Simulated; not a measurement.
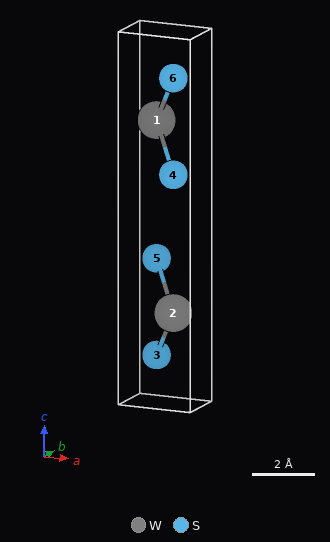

Fig. 1: The structure as given in the input (ball-and-stick view of the cell of the calculation, seen slightly off an axis; atoms are numbered from 1 in the order of the input). An atom can appear more than once, as a periodic image. Near neighbours in the periodic cell (some may lie outside the picture): W has 6 S at 2.41 Å; S has 3 W at 2.41 Å.

**WS2: geometry relaxation**

WS2 (6 atoms in the cell), computed with DFT PBE+D3(BJ), scalar-relativistic, plane waves, PAW, no spin polarisation.

The structure derives from a Materials Project entry. Figures and captions count atoms from 1; the log counts them from 0 in places.

What the program printed:
```
Engine: dft, aarch64-unknown-linux-gnu
Pseudopotentials: kind: paw
Pseudopotential: W, paw, valence charge 14, recommended cutoff 420 eV (normal), W.paw
Pseudopotential: S, paw, valence charge 6, recommended cutoff 420 eV (normal), S.paw
Functional definition: PBE
  parameter kappa = 0.804
  parameter beta = 0.06672455060314922
  exchange = pbe_x(kappa = kappa, mu = beta*pi^2/3)
  correlation = pbe_c(beta = beta)
Crystal: 6 atoms, lattice volume = 104.638 Å³
Basis set: ecut = 420 eV, 2033 PW (Γ), exchange–correlation on 48×48×180 points (8 copies of the dense FFT grid, shifted against one another)
Bands: 32, of which v1, the nominal top of the filled ones, is band 26 counted from 1 (25 counted from 0)
Symmetry: 12 space group operations
Space group: P-3m1 (ITA 164), of the structure as read, at distance tolerance 4.7e-5 Å
k-points: 69 of 576
Non-local potential: W, projectors of the file, l = 0: 3, l = 1: 2, l = 2: 2, l = 3: 1
Non-local potential: S, projectors of the file, l = 0: 2, l = 1: 2, l = 2: 2
PAW form: soft (Blöchl's): semilocal exchange-correlation on the pseudo side does not see the compensation charge
PAW one-centre angular grid: W, 590 points (default); XC on 64 Gauss nodes
PAW one-centre angular grid: S, 110 points (default); XC on 64 Gauss nodes
Initial density: superposition of atomic densities (neutral atoms: chi_scale 0, normalization atom), corrected by the library's trained network
Initial wavefunctions: pseudopotential atomic-orbital guess
Functional: x = pbe(κ = 0.804, μ = 0.2195149727645171), c = pbe(β = 0.06672455060314922)
SCF iter   1: F=—  HF=-24385.309949 eV  |F-HF|=—  |Δ(HF+E_count)|=         —  Δρ=5.14e-3  dr2=1.04e-2  ethr=1.77e-3  ⟨swp⟩=6.6  Hψ=10503  notcnv=0
preconditioner: auto → Resta (q_TF=auto, 2.428 Å⁻¹)  ε∞=7.6  [insulator: Δε(μ)=0.891 eV  Ē_g=8.454 eV  σ=0.020 eV  W_gap=1.00  n_scr=26 (ndim 8)  ℏωp=21.8 eV  f_vac=0.012  D(μ)=0.00/eV (n_scr^D=0)  ε∞_Penn≈7.6]
SCF iter   2: F=—  HF=-24385.315497 eV  |F-HF|=—  |Δ(HF+E_count)|=   5.55e-3  Δρ=2.85e-3  dr2=2.47e-3  ethr=2.00e-5  ⟨swp⟩=2.0  Hψ=3819  notcnv=0  defer=99
SCF iter   3: F=—  HF=-24385.319868 eV  |F-HF|=—  |Δ(HF+E_count)|=   4.37e-3  Δρ=7.76e-4  dr2=3.86e-4  ethr=4.74e-6  ⟨swp⟩=2.0  Hψ=3392  notcnv=0  defer=99
SCF iter   4: F=—  HF=-24385.320110 eV  |F-HF|=—  |Δ(HF+E_count)|=   2.42e-4  Δρ=9.67e-5  dr2=1.86e-5  ethr=7.43e-7  ⟨swp⟩=2.0  Hψ=3111  notcnv=0  defer=99
SCF iter   5: F=—  HF=-24385.320176 eV  |F-HF|=—  |Δ(HF+E_count)|=   6.60e-5  Δρ=3.33e-5  dr2=1.32e-6  ethr=3.58e-8  ⟨swp⟩=2.0  Hψ=3084  notcnv=0  defer=99
SCF iter   6: F=—  HF=-24385.320177 eV  |F-HF|=—  |Δ(HF+E_count)|=   7.66e-7  Δρ=9.22e-6  dr2=1.03e-7  ethr=2.53e-9  ⟨swp⟩=2.0  Hψ=3250  notcnv=0  defer=99
SCF iter   7: F=-24385.320177 eV  HF=-24385.320177 eV  |F-HF|=3.49e-10  |Δ(HF+E_count)|=   8.44e-8  Δρ=1.64e-6  dr2=5.57e-9  ethr=1.92e-10  ⟨swp⟩=13.0  Hψ=15694  notcnv=0
SCF 1 converged in 7 iterations: F = -24385.320177 eV  dr2 = 5.57e-9
  greatest PAW one-centre occupation: 1.000 electrons in one spin orbital (limit 2), on the W atom at site 1 (counted from 0), in its partial waves of l = 0
relax step   1: F+E_penalty+E_count = -24385.32017674 eV  Δ(F+E_penalty+E_count) = +0.000e0 eV  max|allowed force component| = 4.244e-3 eV/Å  Δτ_max = 0.0000 Å  P = -0.010 GPa  Ω = 104.638 Å³  (7 SCF iters, dr2 threshold 1.00e-7 eV, accepted)
Initial density: handed on by an earlier stage of this run
Initial wavefunctions: pseudopotential atomic-orbital guess (no wavefunctions were taken with the density)
iter 1 solved again at ethr=1.93e-7 eV; its pass at ethr=3.10e-3 eV (dr2=1.00e-4 eV) is discarded
SCF iter   1: F=—  HF=-24385.320117 eV  |F-HF|=—  |Δ(HF+E_count)|=         —  Δρ=1.77e-6  dr2=7.19e-9  ethr=1.93e-7  ⟨swp⟩=3.1  Hψ=16351  notcnv=0
eigensolver tolerance schedule: the retry pair's looser diagonalisation over-reported the residual by 13953.21 of it (diagonalisation noise at 6.59 of the residual, at the tolerance the schedule requests for it); recorded, not acted on — ethr = c·dr2/N_el stays at c = 1.0e-1
preconditioner: auto → Resta (q_TF=auto, 2.428 Å⁻¹)  ε∞=7.6  [insulator: Δε(μ)=0.892 eV  Ē_g=8.471 eV  σ=0.020 eV  W_gap=1.00  n_scr=26 (ndim 8)  ℏωp=21.8 eV  f_vac=0.010  D(μ)=0.00/eV (n_scr^D=0)  ε∞_Penn≈7.6]
SCF iter   2: F=—  HF=-24385.320177 eV  |F-HF|=—  |Δ(HF+E_count)|=   5.98e-5  Δρ=1.29e-6  dr2=1.60e-9  ethr=1.38e-11  ⟨swp⟩=4.0  Hψ=5917  notcnv=0
SCF iter   3: F=—  HF=-24385.320177 eV  |F-HF|=—  |Δ(HF+E_count)|=   1.14e-9  Δρ=7.00e-7  dr2=6.02e-10  ethr=3.07e-12  ⟨swp⟩=2.1  Hψ=3120  notcnv=0
SCF iter   4: F=—  HF=-24385.320177 eV  |F-HF|=—  |Δ(HF+E_count)|=   1.00e-9  Δρ=2.65e-7  dr2=1.36e-10  ethr=1.16e-12  ⟨swp⟩=2.0  Hψ=3387  notcnv=0
SCF iter   5: F=-24385.320177 eV  HF=-24385.320177 eV  |F-HF|=7.28e-12  |Δ(HF+E_count)|=  5.46e-11  Δρ=1.81e-7  dr2=3.30e-11  ethr=1.00e-12  ⟨swp⟩=6.9  Hψ=10818  notcnv=0
SCF 2 converged in 5 iterations: F = -24385.320177 eV  dr2 = 3.30e-11
relax step   2: F+E_penalty+E_count = -24385.32017674 eV  Δ(F+E_penalty+E_count) = -3.594e-9 eV  max|allowed force component| = 4.243e-3 eV/Å  Δτ_max = 0.0000 Å  P = -0.010 GPa  Ω = 104.638 Å³  stress off target by 1.86e-2 GPa  SCF on the basis re-selected at this cell (its energy is not comparable with the rows above)  (5 SCF iters)
```

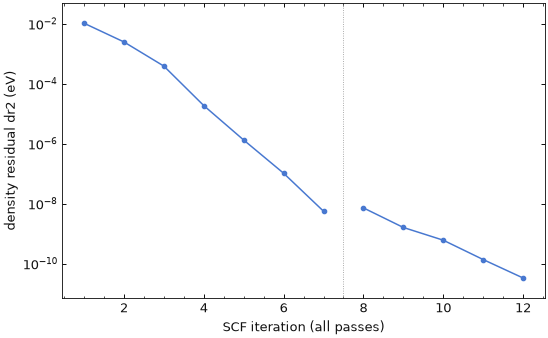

Fig. 2: Convergence of the self-consistent field: density residual dr2 against the SCF iteration. The dotted lines part the SCF passes of the relaxation: geometry steps, rejected trials and re-solves on a re-selected basis. The passes take 7 and 5 iterations.

```
basis re-selected at this cell: Δ(F+E_penalty+E_count) = -3.594e-9 eV, ΔP = -0.000 GPa vs the last step (what re-selecting the basis moved, of the pressure what is left beyond the Pulay correction that the steps carried, after the strain that the cell walked since its last selection, with what the two solves' SCF thresholds leave and, on support functions, any second-order correction that the steps lacked; it is no measure of the basis error at this ecutwfc). This SCF's stress stands 1.86e-2 GPa from its target on what of the cell is left free (relax.cell.stress_tol is 5.00e-2 GPa) and its largest allowed force component is 4.24e-3 eV/Å (relax.f_tol is 5.00e-3 eV/Å): within both
SCF converged after 5 iterations
Free energy (F): -24385.320177 eV
Harris-Foulkes:  -24385.320177 eV  (|F-HF|=7.28e-12)
Internal energy: -24385.320177 eV  (E = F + TS)
E sigma→0 (E₀):  -24385.320177 eV
Fermi energy:    12.508704 eV
--- Per-component energies (eV) ---
  E_band       = -357.639323
  E_kinetic    = 1334.628296
  E_local      = -3362.927669  (includes V_loc(G=0)·N_el)
  E_nonlocal   = 114.823555
  E_hartree    = 1328.728015
  E_xc         = -925.240823
  E_vxc        = -831.353949  (∫ρ·V_xc dr)
  E_paw        = -19526.335302  (= ΣΔE_a)
  E_vpaw       = -270.265611  (= ΣTr[D̂ρ^β])
  E_aug_tail   = -0.000123  (compensation charges beyond the density's cutoff)
  E_ewald      = -3346.385781
  E_disp       = -2.610345  (pairwise vdW)
  E_smearing   = -0.000000  (= −TS)
  E_closure    = -0.000000  (closes the sum)
  Σ components = -24385.320177   (vs F -24385.320177, Δ=0.00e0)
--- Forces (eV/Å), atoms counted from 1 ---
  atom   1  W      0.00000000     0.00000000     0.00040615
  atom   2  W      0.00000000    -0.00000000    -0.00040615
  atom   3  S      0.00000000     0.00000000     0.00194654
  atom   4  S      0.00000000    -0.00000000    -0.00424271
  atom   5  S     -0.00000000     0.00000000     0.00424271
  atom   6  S      0.00000000    -0.00000000    -0.00194654
  max |Σ_I F_I| component: 2.89e-18 eV/Å
--- Stress (GPa, compression-positive) ---
       -0.005369       0.000000       0.000000
       -0.000000      -0.005369       0.000000
        0.000000       0.000000      -0.018645
  P = ⅓ Tr σ = -0.0098 GPa (-0.098 kbar)
--- Band table (eV; the first three rows and the last of 69) ---
  k-point 0: bands = ["-62.5256", "-62.5256", "-26.8264", "-26.8263", "-26.6443", "-26.6443", "-26.6443", "-26.6443", "-3.6441", "-3.3617", "-2.1355", "-1.6092", "4.3006", "5.5009", "8.0743", "8.5482", "8.5482", "8.5664", "8.5664", "9.7745", "9.7745", "9.8424", "9.8424", "10.6412", "10.7671", "12.0633", "14.3132", "14.3132", "14.3262", "14.3262", "14.3330", "14.3330"]
  k-point 1: bands = ["-62.5256", "-62.5256", "-26.8264", "-26.8263", "-26.6443", "-26.6443", "-26.6443", "-26.6443", "-3.6110", "-3.4145", "-2.0495", "-1.6808", "4.4404", "5.2647", "8.3972", "8.5508", "8.5508", "8.5636", "8.5636", "9.7844", "9.7844", "9.8324", "9.8324", "9.9330", "11.3286", "11.9898", "14.3019", "14.3019", "14.3085", "14.3085", "14.3886", "14.3886"]
  k-point 2: bands = ["-62.5256", "-62.5256", "-26.8264", "-26.8264", "-26.6443", "-26.6443", "-26.6443", "-26.6443", "-3.5235", "-3.5205", "-1.8610", "-1.8563", "4.8072", "4.8151", "8.5570", "8.5570", "8.5572", "8.5572", "9.1100", "9.1190", "9.8079", "9.8079", "9.8087", "9.8087", "11.7507", "11.7576", "14.2995", "14.2995", "14.3005", "14.3005", "14.4660", "14.4660"]
  k-point 68: bands = ["-62.5041", "-62.5041", "-26.9173", "-26.9173", "-26.8816", "-26.8816", "-26.7494", "-26.7494", "-0.9583", "-0.9583", "-0.8949", "-0.8949", "5.5007", "5.5027", "5.9019", "5.9019", "6.8187", "6.8214", "7.1964", "7.1964", "8.2761", "8.2761", "8.8921", "8.8921", "11.3543", "11.3563", "13.3224", "13.3224", "14.5603", "14.5680", "15.4255", "15.4255"]
--- Relaxed structure (1 steps of the walk, 1 accepted, 1 SCFs on fresh bases) ---
  F+E_penalty+E_count = -24385.32017674 eV   max|allowed force component| = 4.243e-3 eV/Å   (the final SCF, on the basis selected at the relaxed cell)
  cell:  # Å, volume = 104.6384 Å³
    - [3.1541397672104297, 0.0, 0.0]
    - [-1.5770698836052148, 2.731565165490968, 0.0]
    - [0.0, 0.0, 12.1450302921]
  atoms:
    - { symbol: W, position: [0.3333333333333333, 0.6666666666666666, 0.7501964937999999] }
    - { symbol: W, position: [0.6666666666666666, 0.3333333333333333, 0.24980350619999997] }
    - { symbol: S, position: [0.3333333333333333, 0.6666666666666666, 0.12014250559999999] }
    - { symbol: S, position: [0.6666666666666666, 0.3333333333333333, 0.6205429627] }
    - { symbol: S, position: [0.3333333333333333, 0.6666666666666666, 0.3794570372999999] }
    - { symbol: S, position: [0.6666666666666666, 0.3333333333333333, 0.8798574943999999] }
```

Trajectory as extended XYZ (Å, eV, eV/Å), 2 frames, from step=1 to step=2:
```
6
Lattice="3.1541 0.0000 0.0000 -1.5771 2.7316 0.0000 0.0000 0.0000 12.1450" Properties=species:S:1:pos:R:3:forces:R:3 step=1 energy=-24385.32018 pressure_GPa=-0.01
W     0.0000    1.8210    9.1112    0.0000   0.0000   0.0004
W     1.5771    0.9105    3.0339    0.0000   0.0000  -0.0004
S     0.0000    1.8210    1.4591    0.0000   0.0000   0.0019
S     1.5771    0.9105    7.5365    0.0000   0.0000  -0.0042
S     0.0000    1.8210    4.6085    0.0000   0.0000   0.0042
S     1.5771    0.9105   10.6859    0.0000   0.0000  -0.0019
6
Lattice="3.1541 0.0000 0.0000 -1.5771 2.7316 0.0000 0.0000 0.0000 12.1450" Properties=species:S:1:pos:R:3:forces:R:3 step=2 energy=-24385.32018 pressure_GPa=-0.01
W     0.0000    1.8210    9.1112    0.0000   0.0000   0.0004
W     1.5771    0.9105    3.0339    0.0000   0.0000  -0.0004
S     0.0000    1.8210    1.4591    0.0000   0.0000   0.0019
S     1.5771    0.9105    7.5365    0.0000   0.0000  -0.0042
S     0.0000    1.8210    4.6085    0.0000   0.0000   0.0042
S     1.5771    0.9105   10.6859    0.0000   0.0000  -0.0019
```

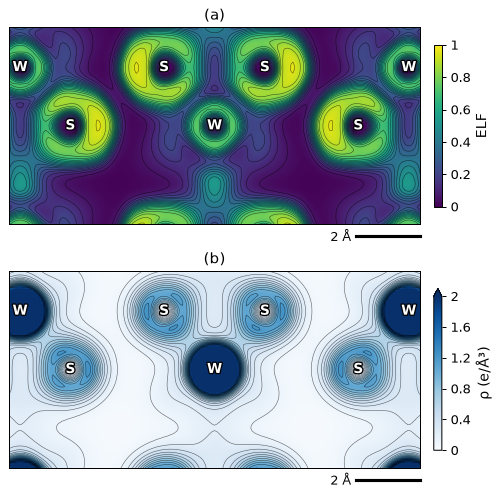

Fig. 3: (a) ELF; (b) valence electron density on the (110) plane of the conventional cell. Atoms in the plane: W and S. W–S (2.41 Å): the density is about 0.63 e/Å³ at the midpoint; the ELF is about 0.50 at the midpoint. Away from the nuclei the density in this plane falls to 0.02 e/Å³ at its lowest. The ELF has a maximum of about 0.55 in the space between the atoms. The strong features right at W lie inside the PAW spheres (semicore, d or f shells) and say nothing about bonding. In a PAW calculation such maps are meaningful between the atoms, not at the nuclei.

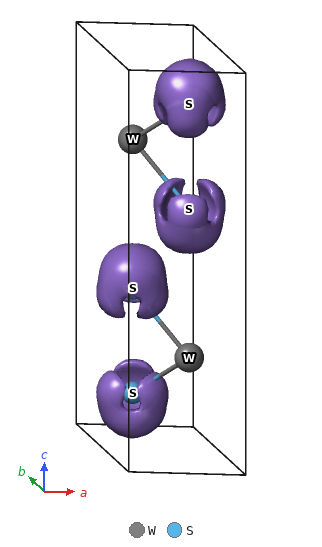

Fig. 4: Isosurface of the ELF at 0.8 (purple), seen at an oblique angle. Only the valence region is drawn (cores and ρ < 0.01 e/Å³ removed). Sticks mark near contacts. The outline is the cell set on symmetry axes. Profiles from the grid: W–S (2.41 Å): the ELF is about 0.50 at the midpoint.

The run was set up as follows.

The input:
```yaml
crystal:
  lattice:
    - [3.1541397672, 0.0, 0.0]
    - [-1.5770698836, 2.7315651655, 0.0]
    - [0.0, 0.0, 12.1450302921]
  atoms:
    - { symbol: W, position: [0.3333333333, 0.6666666667, 0.7501964938] }
    - { symbol: W, position: [0.6666666667, 0.3333333333, 0.2498035062] }
    - { symbol: S, position: [0.3333333333, 0.6666666667, 0.1201425056] }
    - { symbol: S, position: [0.6666666667, 0.3333333333, 0.6205429627] }
    - { symbol: S, position: [0.3333333333, 0.6666666667, 0.3794570373] }
    - { symbol: S, position: [0.6666666667, 0.3333333333, 0.8798574944] }
basis:
  ecutwfc: 420
kpoints:
  mp_grid: { grid: [12, 12, 4] }
hamiltonian:
  xc: pbe
  dispersion: d3bj
scf:
  occupations: { method: gaussian, width: 0.02 }
output:
  forces: true
  stress: true
  eigenvalues: true
  write_density: true
  write_potential: true
  elf: true
  volumetric_format: npy
relax:
  adjacent_minimum: "off"
  f_tol: 0.005
  max_steps: 80
  cell: { stress_tol: 0.05 }
```

Command:
```bash
dft run input.yaml --threads 4 --pin off --max-ram 10240MiB --backend cpu --events-out ev --progress --plain --runs-dir out
```

Key numbers:

| quantity | value |
| --- | --- |
| outcome | converged |
| space group (tolerance 0.01 Å) | P6₃/mmc (194) |
| electrons treated | 52 |
| free energy | −24385.3202 eV |
| Fermi energy | 12.509 eV |
| gap on the k-point mesh | 0.89 eV |
| pressure | −0.01 GPa |
| final volume | 104.64 Å³ |
| largest force (length of the vector) at the end | 0.004 eV/Å |
| final cell | a = 3.154 Å, b = 3.154 Å, c = 12.145 Å, α = 90.00°, β = 90.00°, γ = 120.00° |
| hardware | 4 threads of Arm Neoverse V2, 24 GiB of memory available, shared host |
| wall time | 7.7 s (CPU time 30 s) |
| peak memory | 0.53 GiB |

Notes:

Spin–orbit coupling is left out, which matters for W.
